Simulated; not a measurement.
# In2Pt (Damiaoite) (P1): single point with PBEsol+D4

Aim: the single point of In2Pt (Damiaoite) with PBEsol+D4.

Program: an electronic-structure code. These are calculated values, not measurements. Logs are shortened: lines on timing, memory, paths and dates and some standing lists are left out, and cuts for length are marked.

### 1 The cell of the first run

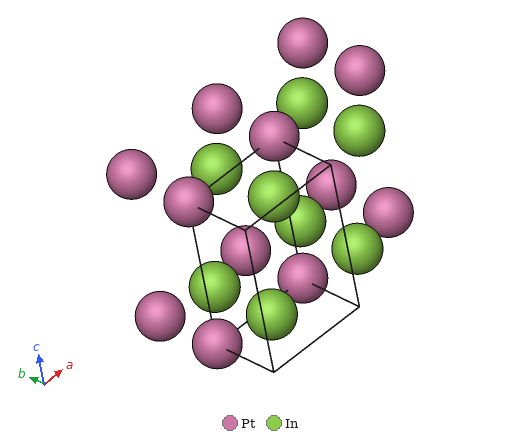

The structure, seen slightly off an axis (platinum pink, indium green).

### 2 Single point, PBEsol+D4, spin-orbit coupling, no magnetisation (atoms moved at random, drawn with an rms of 0.05 Å)

Contents of input.yaml:

```yaml
crystal:
  lattice:
    - [0.0, 3.182, 3.182]
    - [3.182, 0.0, 3.182]
    - [3.182, 3.182, 0.0]
  atoms:
    - { symbol: Pt, position: [8.1e-05, -0.014281, 0.010221] }
    - { symbol: In, position: [0.748605, 0.749034, 0.748448] }
    - { symbol: In, position: [0.232428, 0.25817, 0.250892] }
hamiltonian:
  xc: pbesol
  pseudopotentials: { kind: paw_fr }
  dispersion: d4
magnetization:
  noncollinear: true
  spin_orbit: true
kpoints:
  mp_grid: { grid: [5, 5, 5] }
scf:
  occupations: { method: tetrahedron }
output:
  forces: true
  stress: true
```

Potentials or basis: built-in PAW.

Started as:

```sh
> dft run input.yaml --threads 2 --pin off --max-ram 5632MiB --backend cpu --events-out ev --progress --plain --runs-dir out
```

The log of the run:

```text
Warning: output.forces, output.stress, relax.cell or npt_langevin: where a Kohn–Sham band that disperses or a degenerate level is filled in part under the method tetrahedron, the forces or the stress that this run publishes need not agree with its energy (scf.occupations.method in the input reference, under Limitations); prefer a smearing scheme for the forces or the stress
Warning: RAYON_NUM_THREADS=2 ignored (pool sized by the plan → 2); use --threads N
Engine: dft, x86_64-unknown-linux-gnu
Pseudopotentials: kind: paw_fr
Pseudopotential: Pt, paw_fr, valence charge 18, recommended cutoff 420 eV (normal), Pt.paw#standard-fr
Pseudopotential: In, paw_fr, valence charge 13, recommended cutoff 420 eV (normal), In.paw#standard-fr
Functional definition: PBEsol
  exchange = pbesol_x
  correlation = pbesol_c
non-collinear run that drives no moment, with spin-orbit: no starting moment large enough to seed its density (crystal.atoms[].spin), no starting occupations that ask for one, no magnetisation constraint and no magnetic field, so the semilocal B_xc is pinned to zero
Crystal: 3 atoms, lattice volume = 64.436 Å³
Basis set: ecut = 420 eV, 1243 PW (Γ), exchange–correlation on 64×64×64 points (8 copies of the dense FFT grid, shifted against one another)
Bands: 54, of which v1, the nominal top of the filled ones, is band 44 counted from 1 (43 counted from 0)
Symmetry: 1 space group operations + 1 with time reversal
Magnetic group: BNS 1.2 (UNI 2), of the structure as read, at distance tolerance 4.0e-5 Å
k-points: 63 of 125 (time reversal used)
Projection manifold: j_resolved (fully-relativistic pseudo-atomic orbitals)
Non-local potential: Pt, projectors of the file, l = 0: 3, l = 1: 4, l = 2: 4, l = 3: 2
Non-local potential: In, projectors of the file, l = 0: 2, l = 1: 4, l = 2: 4, l = 3: 4
PAW form: soft (Blöchl's): semilocal exchange-correlation on the pseudo side does not see the compensation charge
PAW frozen core: Pt, regenerated for the run's functional, and the local potential with it (the file was generated under x = pbe(κ = 0.804, μ = 0.2195149727645171), c = pbe(β = 0.06672455060314922))
PAW frozen core: In, regenerated for the run's functional, and the local potential with it (the file was generated under x = pbe(κ = 0.804, μ = 0.2195149727645171), c = pbe(β = 0.06672455060314922))
PAW one-centre angular grid: Pt, 590 points (default); XC on 64 Gauss nodes
PAW one-centre angular grid: In, 590 points (default); XC on 64 Gauss nodes
Initial density: superposition of atomic densities (chi_scale 0.1, normalization cell, long waves kept (reshape's long-wave potential 0.00 eV rms))
Initial wavefunctions: pseudopotential atomic-orbital guess
Functional: x = pbesol(κ = 0.804, μ = 0.12345679012345678), c = pbesol(β = 0.046)
SCF iter   1: F=—  HF=-23476.255914 eV  |F-HF|=—  |Δ(HF+E_count)|=         —  Δρ=9.95e-2  dr2=8.94e0  dr2_m=0.00e0 (ungated)  ethr=3.10e-3  |M|=0.00e0 ∫|m|=0.00e0 μB  |m|>n=0.0e0 m-floor=0.0e0 τ_xc=0.0e0  β_m=0.30  ⟨swp⟩=6.4  Hψ=15091  notcnv=0
preconditioner: auto → Kerker (q_TF=auto, 2.560 Å⁻¹)  [metal: no gap  n_scr=14 (ndim 8)  ℏωp=27.8 eV  f_vac=0.007]
spin=Noncollinear: Kerker preconditioning applied to the charge; magnetization (m_x, m_y, m_z) channels mix plain (no charge-response kernel on spin).
SCF iter   2: F=—  HF=-23474.844827 eV  |F-HF|=—  |Δ(HF+E_count)|=    1.41e0  Δρ=4.63e-2  dr2=1.67e0  dr2_m=0.00e0 (ungated)  ethr=3.10e-3  |M|=0.00e0 ∫|m|=0.00e0 μB  |m|>n=0.0e0 m-floor=0.0e0 τ_xc=0.0e0  β_m=0.42  ⟨swp⟩=2.0  Hψ=5336  notcnv=0  defer=214
SCF iter   3: F=—  HF=-23474.529177 eV  |F-HF|=—  |Δ(HF+E_count)|=   3.16e-1  Δρ=1.25e-2  dr2=5.09e-2  dr2_m=0.00e0 (ungated)  ethr=3.10e-3  |M|=0.00e0 ∫|m|=0.00e0 μB  |m|>n=0.0e0 m-floor=0.0e0 τ_xc=0.0e0  β_m=0.71  ⟨swp⟩=2.0  Hψ=4454  notcnv=0  defer=214
SCF iter   4: F=—  HF=-23474.544164 eV  |F-HF|=—  |Δ(HF+E_count)|=   1.50e-2  Δρ=2.79e-3  dr2=1.29e-2  dr2_m=0.00e0 (ungated)  ethr=1.16e-4  |M|=0.00e0 ∫|m|=0.00e0 μB  |m|>n=0.0e0 m-floor=0.0e0 τ_xc=0.0e0  β_m=0.73  ⟨swp⟩=2.6  Hψ=6145  notcnv=0  defer=206
SCF iter   5: F=—  HF=-23474.541994 eV  |F-HF|=—  |Δ(HF+E_count)|=   2.17e-3  Δρ=1.26e-3  dr2=2.46e-3  dr2_m=0.00e0 (ungated)  ethr=2.94e-5  |M|=0.00e0 ∫|m|=0.00e0 μB  |m|>n=0.0e0 m-floor=0.0e0 τ_xc=0.0e0  β_m=0.86  ⟨swp⟩=2.0  Hψ=4110  notcnv=0  defer=206
SCF iter   6: F=—  HF=-23474.541912 eV  |F-HF|=—  |Δ(HF+E_count)|=   8.23e-5  Δρ=3.85e-4  dr2=1.65e-4  dr2_m=0.00e0 (ungated)  ethr=5.59e-6  |M|=0.00e0 ∫|m|=0.00e0 μB  |m|>n=0.0e0 m-floor=0.0e0 τ_xc=0.0e0  β_m=0.93  ⟨swp⟩=2.0  Hψ=4628  notcnv=0  defer=206
SCF iter   7: F=—  HF=-23474.541970 eV  |F-HF|=—  |Δ(HF+E_count)|=   5.82e-5  Δρ=1.59e-4  dr2=3.20e-5  dr2_m=0.00e0 (ungated)  ethr=3.75e-7  |M|=0.00e0 ∫|m|=0.00e0 μB  |m|>n=0.0e0 m-floor=0.0e0 τ_xc=0.0e0  β_m=0.97  ⟨swp⟩=2.2  Hψ=4512  notcnv=0  defer=206
SCF iter   8: F=—  HF=-23474.541980 eV  |F-HF|=—  |Δ(HF+E_count)|=   1.02e-5  Δρ=2.79e-5  dr2=4.70e-7  dr2_m=0.00e0 (ungated)  ethr=7.26e-8  |M|=0.00e0 ∫|m|=0.00e0 μB  |m|>n=0.0e0 m-floor=0.0e0 τ_xc=0.0e0  β_m=0.98  ⟨swp⟩=3.5  Hψ=5952  notcnv=0  defer=206
SCF iter   9: F=-23474.541979 eV  HF=-23474.541979 eV  |F-HF|=6.20e-9  |Δ(HF+E_count)|=   1.04e-6  Δρ=5.98e-6  dr2=2.91e-8  dr2_m=0.00e0 (ungated)  ethr=2.27e-10  |M|=0.00e0 ∫|m|=0.00e0 μB  |m|>n=0.0e0 m-floor=0.0e0 τ_xc=0.0e0  ⟨swp⟩=8.1  Hψ=13714  notcnv=0
SCF 1 converged in 9 iterations: F = -23474.541979 eV  dr2 = 2.91e-8
SCF converged after 9 iterations
Stability not checked: this state was not tested for a lower state beside it, because cold or Methfessel-Paxton smearing, or corrected tetrahedra, fill the levels in a way that the test cannot read (fill_not_monotonic; see scf.lower_state_search)
Magnetization: |M| = 0.0000 μB,  M = (+0.0000, +0.0000, +0.0000) μB
Absolute magnetization: 0.0000 μB (∫|m|)
  site 0: m = (+0.0000, +0.0000, +0.0000) μB, |m| = 0.0000 μB  (R = 1.10 Å)
  site 1: m = (+0.0000, +0.0000, +0.0000) μB, |m| = 0.0000 μB  (R = 1.12 Å)
  site 2: m = (+0.0000, +0.0000, +0.0000) μB, |m| = 0.0000 μB  (R = 1.10 Å)
Free energy (F): -23474.541979 eV
Harris-Foulkes:  -23474.541979 eV  (|F-HF|=6.20e-9)
Internal energy: -23474.541919 eV  (E = F + TS)
E sigma→0 (E₀):  -23474.541979 eV
Entropy (-TS):   -0.000060 eV (-0.020 meV/atom)
Fermi energy:    13.451941 eV
--- Per-component energies (eV) ---
  E_band       = -274.058597
  E_kinetic    = 1128.366773
  E_local      = -4324.572989  (includes V_loc(G=0)·N_el)
  E_nonlocal   = 927.716392
  E_hartree    = 1696.913774
  E_xc         = -689.129638
  E_vxc        = -504.661935  (∫ρ·V_xc dr)
  E_paw        = -17515.772358  (= ΣΔE_a)
  E_vpaw       = -894.740612  (= ΣTr[D̂ρ^β])
  E_aug_tail   = 0.000200  (compensation charges beyond the density's cutoff)
  E_ewald      = -4698.002550
  E_disp       = -0.831869  (pairwise vdW)
  E_core_change = 0.770346  (= ΣΔE_core)
  E_smearing   = -0.000060  (= −TS)
  E_closure    = 0.000000  (closes the sum)
  Σ components = -23474.541979   (vs F -23474.541979, Δ=0.00e0)
--- Forces (eV/Å), atoms counted from 1 ---
  atom   1  Pt     0.18215937    -0.50740816     0.26403327
  atom   2  In     0.07317496     0.08209151    -0.18310727
  atom   3  In    -0.25533124     0.42530700    -0.08092224
  max |Σ_I F_I| component: 9.66e-6 eV/Å
--- Stress (GPa, compression-positive) ---
       -1.466067       0.273587       0.890440
        0.273587      -1.603732      -0.846922
        0.890440      -0.846922      -1.493549
  P = ⅓ Tr σ = -1.5211 GPa (-15.211 kbar)
--- Band table (eV; the first three rows and the last of 63) ---
  k-point 0: bands = ["-84.7838", "-84.7838", "-50.1571", "-50.1571", "-35.1532", "-35.1532", "-35.1394", "-35.1394", "-1.4953", "-1.4953", "-1.4944", "-1.4944", "-1.3836", "-1.3836", "-1.3818", "-1.3818", "-0.7225", "-0.7225", "-0.6077", "-0.6077", "-0.6056", "-0.6056", "-0.3553", "-0.3553", "-0.2716", "-0.2716", "-0.2712", "-0.2712", "3.4767", "3.4767", "8.8247", "8.8247", "8.8769", "8.8769", "9.4213", "9.4213", "10.6885", "10.6885", "10.7103", "10.7103", "14.4893", "14.4893", "17.0594", "17.0594", "17.8345", "17.8345", "17.9114", "17.9114", "17.9240", "17.9240", "18.6247", "18.6247", "18.7417", "18.7417"]
  k-point 1: bands = ["-84.7838", "-84.7838", "-50.1571", "-50.1571", "-35.1534", "-35.1533", "-35.1396", "-35.1395", "-1.4620", "-1.4600", "-1.4543", "-1.4535", "-1.3874", "-1.3869", "-1.3725", "-1.3720", "-0.6959", "-0.6944", "-0.6015", "-0.6003", "-0.5979", "-0.5970", "-0.3825", "-0.3818", "-0.3362", "-0.3352", "-0.3283", "-0.3276", "3.9818", "3.9835", "8.4679", "8.4932", "8.9551", "8.9680", "9.4969", "9.5259", "10.4901", "10.5001", "10.7059", "10.7188", "13.4647", "13.4784", "15.6396", "15.6606", "15.9913", "16.0664", "16.6046", "16.6102", "18.1777", "18.3024", "18.6123", "18.6997", "18.8138", "18.8442"]
  k-point 2: bands = ["-84.7838", "-84.7838", "-50.1571", "-50.1571", "-35.1537", "-35.1536", "-35.1398", "-35.1398", "-1.4080", "-1.4056", "-1.3969", "-1.3940", "-1.3639", "-1.3625", "-1.3584", "-1.3563", "-0.6180", "-0.6124", "-0.5713", "-0.5652", "-0.5619", "-0.5570", "-0.4929", "-0.4883", "-0.4594", "-0.4554", "-0.4453", "-0.4420", "5.3187", "5.3216", "7.5052", "7.5132", "9.0718", "9.0795", "9.8018", "9.8307", "10.0571", "10.0951", "10.8628", "10.8723", "11.0815", "11.0900", "14.6720", "14.6836", "15.4401", "15.4415", "16.4268", "16.4425", "17.1980", "17.2259", "18.2378", "18.2408", "18.4948", "18.5016"]
  k-point 62: bands = ["-84.7838", "-84.7838", "-50.1571", "-50.1571", "-35.1535", "-35.1534", "-35.1402", "-35.1402", "-1.4241", "-1.4201", "-1.3943", "-1.3922", "-1.3678", "-1.3603", "-1.3520", "-1.3459", "-0.6116", "-0.6100", "-0.5863", "-0.5821", "-0.5399", "-0.5352", "-0.5176", "-0.5084", "-0.4498", "-0.4468", "-0.4413", "-0.4377", "6.1192", "6.1229", "7.4606", "7.4707", "9.0183", "9.0232", "9.7054", "9.7483", "9.9221", "9.9416", "10.6108", "10.6810", "10.9737", "11.0141", "12.4990", "12.5282", "14.1372", "14.1562", "16.2974", "16.3151", "18.5990", "18.6602", "19.4277", "19.4925", "20.6692", "20.6864"]
```

Wall time 14 s (2 threads of AMD EPYC 9R14 (Zen 4), shared host); peak memory 0.84 GiB.

What came out:

```yaml
Free_energy: -23474.5420 eV
Pressure: -1.5 GPa
Largest_force: 0.600 eV/Å
Band_gap_on_the_k_mesh: none (metal or under the smearing width)
```

Forces on the atoms (eV/Å):
```
Pt   0.182 -0.507  0.264
In   0.073  0.082 -0.183
In  -0.255  0.425 -0.081
```

Levels at points of the mesh, in eV from the Fermi level:
| k point | band 42 | band 43 | band 44 | band 45 | band 46 | band 47 |
| --- | --- | --- | --- | --- | --- | --- |
| (0.00, 0.00, 0.00) | 1.04 | 3.61 | 3.61 | 4.38 | 4.38 | 4.46 |

Caveat: pairwise dispersion overbinds metals, which lowers pressure and volume; the PAW data sets come from PBE, with cores solved anew for the run's functional, which leaves a small shift of forces and pressure; with tetrahedron occupations forces and stress needn't match the slope of the energy.
